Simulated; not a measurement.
**Two runs on WN**

System: WN (P-6m2, 2 atoms in the cell).
Method of run A: DFT PBE, scalar-relativistic, plane waves, PAW, no spin polarisation.

The structure derives from an entry of the Crystallography Open Database. Text and figures count atoms from 1; the logs count them from 0 in places.

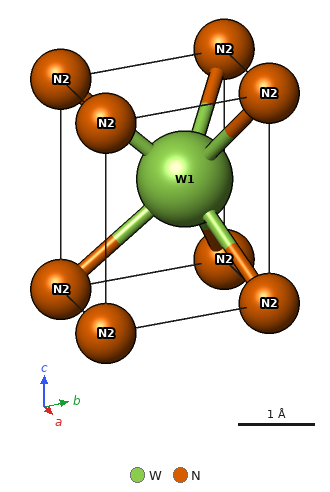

The input geometry (ball-and-stick view of the cell of the calculation, seen slightly off an axis; atoms are numbered from 1 in the order of the input). Near neighbours in the crystal (not all of them lie inside the picture): W has 6 N at 2.19 Å and 8 W at 2.83 to 2.89 Å; N has 6 W at 2.19 Å.

### Input file, run A
```yaml
crystal:
  lattice:
    - [2.89, 0.0, 0.0]
    - [-1.445, 2.5028134169, 0.0]
    - [0.0, 0.0, 2.83]
  atoms:
    - { symbol: W, position: [0.3333333333, 0.6666666667, 0.5] }
    - { symbol: "N", position: [0.0, 0.0, 0.0] }
basis:
  ecutwfc: 420
kpoints:
  mp_grid: { grid: [18, 18, 14] }
hamiltonian:
  xc: pbe
scf:
  occupations: { method: gaussian, width: 0.1 }
output:
  forces: true
  stress: true
  eigenvalues: true
  populations: true
```

Launched with:
```bash
dft run input.yaml --threads 1 --pin off --max-ram 2560MiB --backend cpu --events-out ev --progress --plain --runs-dir out
```

Hardware: 1 thread of Intel Xeon @ 2.50GHz (Skylake/Cascade Lake), 144 GiB of memory available, shared host.

### Output, shortened to warnings, some set-up lines, iterations and results (run A)
```
Basis set: ecut = 420 eV, 405 PW (Γ), exchange–correlation on 40×40×40 points (8 copies of the dense FFT grid, shifted against one another)
Symmetry: 12 space group operations
k-points: 296 of 4536 (time reversal used)
Initial density: superposition of atomic densities (neutral atoms: chi_scale 0, normalization atom), corrected by the library's trained network
[...]
SCF iter   1: F=—  HF=-10768.965672 eV  |F-HF|=—  |Δ(HF+E_count)|=         —  Δρ=1.68e-2  dr2=5.34e-2  ethr=1.77e-3  ⟨swp⟩=5.1  Hψ=20007  notcnv=0
SCF iter   2: F=—  HF=-10768.959646 eV  |F-HF|=—  |Δ(HF+E_count)|=   6.03e-3  Δρ=1.09e-2  dr2=2.52e-2  ethr=2.81e-4  ⟨swp⟩=1.0  Hψ=6512  notcnv=0
SCF iter   3: F=—  HF=-10768.953787 eV  |F-HF|=—  |Δ(HF+E_count)|=   5.86e-3  Δρ=1.06e-3  dr2=1.13e-4  ethr=1.32e-4  ⟨swp⟩=2.7  Hψ=7024  notcnv=0  defer=3
SCF iter   4: F=—  HF=-10768.953793 eV  |F-HF|=—  |Δ(HF+E_count)|=   5.95e-6  Δρ=2.04e-4  dr2=8.12e-6  ethr=5.95e-7  ⟨swp⟩=2.4  Hψ=6464  notcnv=0  defer=3
SCF iter   5: F=—  HF=-10768.953789 eV  |F-HF|=—  |Δ(HF+E_count)|=   4.31e-6  Δρ=2.67e-5  dr2=5.91e-8  ethr=4.28e-8  ⟨swp⟩=2.0  Hψ=6443  notcnv=0  defer=5
SCF iter   6: F=-10768.953789 eV  HF=-10768.953789 eV  |F-HF|=1.18e-9  |Δ(HF+E_count)|=   2.27e-8  Δρ=4.98e-6  dr2=3.49e-9  ethr=3.11e-10  ⟨swp⟩=5.1  Hψ=19137  notcnv=0
SCF 1 converged in 6 iterations: F = -10768.953789 eV  dr2 = 3.49e-9
SCF converged after 6 iterations
Free energy (F): -10768.953789 eV
Harris-Foulkes:  -10768.953789 eV  (|F-HF|=1.18e-9)
Internal energy: -10768.949678 eV  (E = F + TS)
E sigma→0 (E₀):  -10768.951733 eV
Entropy (-TS):   -0.004111 eV (-2.056 meV/atom)
Fermi energy:    22.954465 eV
--- Per-component energies (eV) ---
  E_band       = -44.067896
  E_kinetic    = 585.069499
  E_local      = -700.236951  (includes V_loc(G=0)·N_el)
  E_nonlocal   = 45.684777
  E_hartree    = 243.193238
  E_xc         = -328.032987
  E_vxc        = -316.617999  (∫ρ·V_xc dr)
  E_paw        = -8689.874173  (= ΣΔE_a)
  E_vpaw       = -144.354746  (= ΣTr[D̂ρ^β])
  E_aug_tail   = 0.000028  (compensation charges beyond the density's cutoff)
  E_ewald      = -1924.753108
  E_smearing   = -0.004111  (= −TS)
  E_closure    = 0.000000  (closes the sum)
  Σ components = -10768.953789   (vs F -10768.953789, Δ=0.00e0)
--- Forces (eV/Å), atoms counted from 1 ---
  atom   1  W     -0.00000000     0.00000000     0.00000000
  atom   2  N      0.00000000     0.00000000     0.00000000
  max |Σ_I F_I| component: 1.85e-17 eV/Å
--- Stress (GPa, compression-positive) ---
        0.263968       0.000000       0.000000
        0.000000       0.263968       0.000000
        0.000000       0.000000      14.218574
  P = ⅓ Tr σ = 4.9155 GPa (49.155 kbar)
--- Löwdin populations: 2 sites ---
  site symbol       q [e]
     0      W     13.2351
     1      N      5.6644
  spilling = 0.005290 (of n_electrons = 19.000000)
```

Run B used a changed input.

### The two runs side by side

| quantity | run A | run B |
| --- | --- | --- |
| outcome | converged | converged |
| free energy per atom (eV) | −5384.4769 | −5384.4711 |
| energy per atom, smearing taken to zero (eV) | −5384.4759 | −5384.4688 |
| gap on the mesh (eV) | 0.00 | 0.00 |
| pressure (GPa) | 4.92 | 5.13 |
| largest force (eV/Å) | 0.000 | 0.000 |
| SCF iterations | 6 | 6 |
| irreducible k-points | 296 | 48 |
| plane waves at Γ | 405 | 405 |
| wall time (shared host) | 13 s | 1.7 s |

Which change of the input explains these differences?

The change (lines with − go, lines with + come):
```diff
-  mp_grid: { grid: [18, 18, 14] }
+  mp_grid: { grid: [9, 9, 6] }
-  populations: true
```

The free energy of run B is 5.8 meV per atom higher, which measures how much it depends on this numerical setting. The pressure goes from 4.92 to 5.13 GPa. The number of SCF iterations is the same. The irreducible k-points go from 296 to 48.

### Output, shortened to warnings, some set-up lines, iterations and results (run B)
```
Basis set: ecut = 420 eV, 405 PW (Γ), exchange–correlation on 40×40×40 points (8 copies of the dense FFT grid, shifted against one another)
Symmetry: 12 space group operations
k-points: 48 of 486 (time reversal used)
Initial density: superposition of atomic densities (neutral atoms: chi_scale 0, normalization atom), corrected by the library's trained network
[...]
SCF iter   1: F=—  HF=-10768.953228 eV  |F-HF|=—  |Δ(HF+E_count)|=         —  Δρ=1.61e-2  dr2=4.93e-2  ethr=1.77e-3  ⟨swp⟩=5.0  Hψ=3247  notcnv=0
SCF iter   2: F=—  HF=-10768.947521 eV  |F-HF|=—  |Δ(HF+E_count)|=   5.71e-3  Δρ=1.04e-2  dr2=2.30e-2  ethr=2.60e-4  ⟨swp⟩=1.0  Hψ=1056  notcnv=0
SCF iter   3: F=—  HF=-10768.942124 eV  |F-HF|=—  |Δ(HF+E_count)|=   5.40e-3  Δρ=1.04e-3  dr2=1.21e-4  ethr=1.21e-4  ⟨swp⟩=2.7  Hψ=1145  notcnv=0  defer=1
SCF iter   4: F=—  HF=-10768.942128 eV  |F-HF|=—  |Δ(HF+E_count)|=   4.16e-6  Δρ=2.47e-4  dr2=1.16e-5  ethr=6.37e-7  ⟨swp⟩=2.4  Hψ=1063  notcnv=0
SCF iter   5: F=—  HF=-10768.942126 eV  |F-HF|=—  |Δ(HF+E_count)|=   1.69e-6  Δρ=3.29e-5  dr2=9.84e-8  ethr=6.12e-8  ⟨swp⟩=2.6  Hψ=1073  notcnv=0  defer=1
SCF iter   6: F=-10768.942126 eV  HF=-10768.942126 eV  |F-HF|=4.29e-9  |Δ(HF+E_count)|=   1.34e-8  Δρ=7.08e-6  dr2=7.97e-9  ethr=5.18e-10  ⟨swp⟩=5.3  Hψ=3160  notcnv=0
SCF 1 converged in 6 iterations: F = -10768.942126 eV  dr2 = 7.97e-9
SCF converged after 6 iterations
Free energy (F): -10768.942126 eV
Harris-Foulkes:  -10768.942126 eV  (|F-HF|=4.29e-9)
Internal energy: -10768.933029 eV  (E = F + TS)
E sigma→0 (E₀):  -10768.937577 eV
Entropy (-TS):   -0.009098 eV (-4.549 meV/atom)
Fermi energy:    22.887403 eV
--- Per-component energies (eV) ---
  E_band       = -44.041013
  E_kinetic    = 585.102925
  E_local      = -700.261475  (includes V_loc(G=0)·N_el)
  E_nonlocal   = 45.689155
  E_hartree    = 243.199922
  E_xc         = -328.032201
  E_vxc        = -316.616822  (∫ρ·V_xc dr)
  E_paw        = -8689.878275  (= ΣΔE_a)
  E_vpaw       = -144.356676  (= ΣTr[D̂ρ^β])
  E_aug_tail   = 0.000028  (compensation charges beyond the density's cutoff)
  E_ewald      = -1924.753108
  E_smearing   = -0.009098  (= −TS)
  E_closure    = -0.000000  (closes the sum)
  Σ components = -10768.942126   (vs F -10768.942126, Δ=0.00e0)
--- Forces (eV/Å), atoms counted from 1 ---
  atom   1  W      0.00000000     0.00000000     0.00000000
  atom   2  N      0.00000000     0.00000000     0.00000000
  max |Σ_I F_I| component: 7.40e-17 eV/Å
--- Stress (GPa, compression-positive) ---
        0.364574       0.000000       0.000000
       -0.000000       0.364574       0.000000
        0.000000       0.000000      14.652842
  P = ⅓ Tr σ = 5.1273 GPa (51.273 kbar)
```

For both runs: Spin–orbit coupling is left out, which matters for W. The cell holds an odd number of electrons but the run has no spin polarisation.
